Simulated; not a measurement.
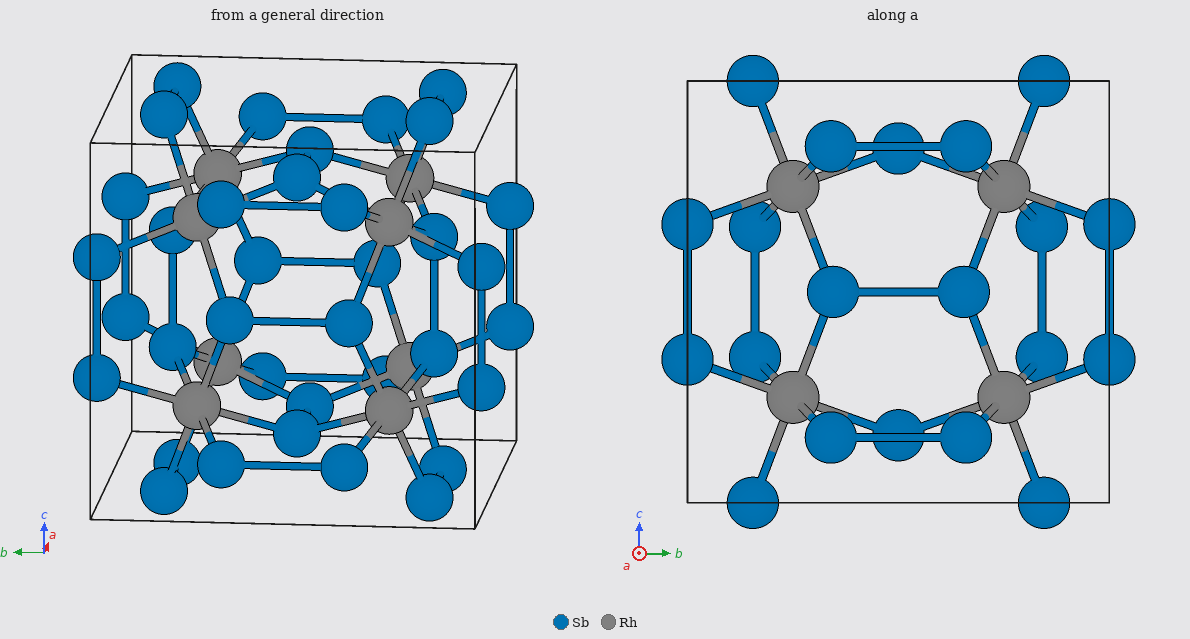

Structure drawing (ball-and-stick), viewed from a general direction and along the a axis. Thin lines show the conventional unit cell, with boundary atoms drawn in all their periodic places.

Lattice: a = 9.376 Å, b = 9.376 Å, c = 9.376 Å, α = 90.00°, β = 90.00°, γ = 90.00°.

The composition is Sb3Rh.

Which Bravais lattice does it have?

Answer. Body-centred cubic.

What are the neighbours of Rh?

Answer. Each Rh has six Sb in a distorted octahedral arrangement at about 2.6 Å.

What extended units do the bonds make?

Answer. The bonds build a three-dimensional framework.

The structure was taken from a structure as deposited in the Crystallography Open Database. The structure drawn was relaxed with DFT PBE, scalar-relativistic, plane waves, PAW.

Run time: the PBE cell relaxation behind this (16 atoms in its input) took 88 s (wall time) on one thread of Intel Xeon 6975P-C (Granite Rapids), with a peak memory of 1.2 GiB. The host was shared, and the program was a development build.
